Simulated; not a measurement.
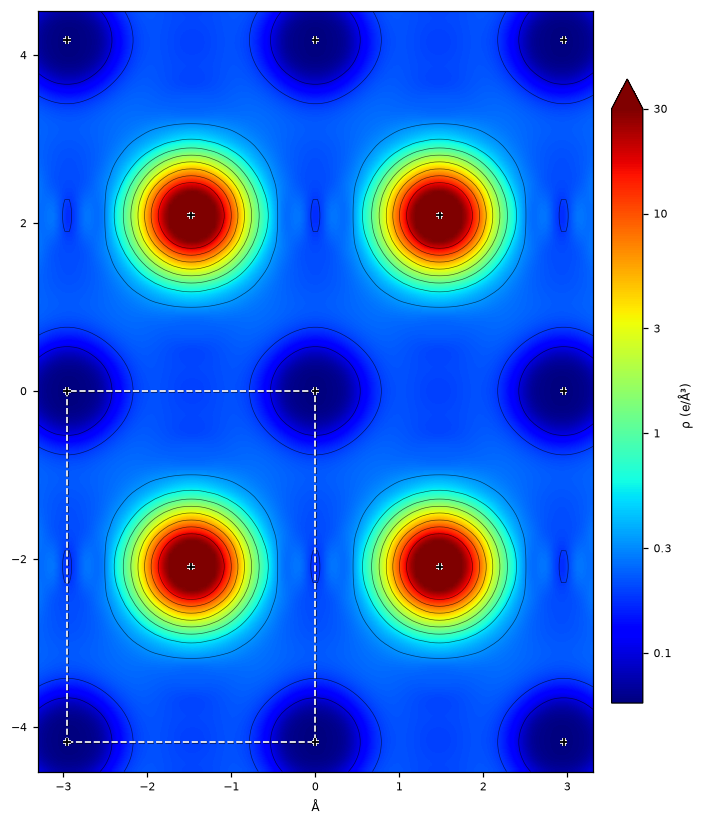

The valence pseudo-density on a plane through atoms (crosses mark nuclei in the plane).

Level of theory: DFT PBEsol, scalar-relativistic, plane waves, PAW.

Candidates:
A. In₂O, a = 3.35 Å, b = 3.35 Å, c = 12.46 Å, α = 90.00°, β = 90.00°, γ = 120.00°. Space group P-3m1.
B. AlCu, a = 2.96 Å, b = 4.18 Å, c = 4.18 Å, α = 90.00°, β = 90.00°, γ = 90.00°. Space group Pm-3m; a structure from a database of computed crystals, not necessarily the ambient phase; computed without spin polarisation.

### Which candidate gave the map?

Candidate B: AlCu on the (001) plane of the calculation cell, which holds Al and Cu. Al–Cu (2.56 Å): the density is about 0.27 e/Å³ at the midpoint.

Time and hardware: of two timed runs behind this, the shorter took 6.2 s of wall time and the longer 82 s, on 1 to 2 threads of AMD EPYC 7R43 (Zen 3) or Intel Xeon Platinum 8375C (Ice Lake). Shared hosts; development build.
